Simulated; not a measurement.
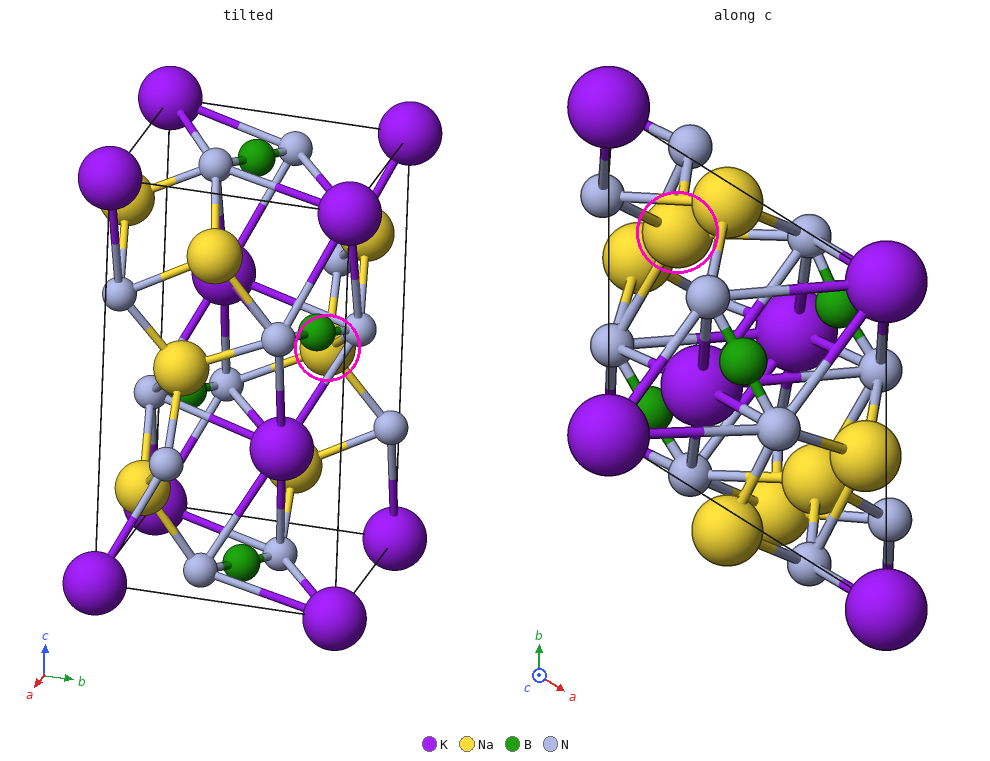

A ball-and-stick rendering, viewed slightly off an axis and along the c axis. The unit cell is drawn as a box.

The composition is KNa₂BN₂.

Q: Describe the connectivity.

A: With all bonds counted the structure is a three-dimensional framework. Leaving out the bonds to K and Na, what remains is separate BN2 groups.

Q: Identify the circled atom and its coordination.

A: It is a sodium atom, bonded to four N in a distorted tetrahedral arrangement.

Starting structure: a structure listed in the Materials Project. The cell is a frame of a molecular-dynamics run on it. It went into a calculation with the program.

At this level of theory the cell isn't at rest (force components up to 2.1 eV/Å), so its distances can differ from those at equilibrium, the more so the softer the solid.
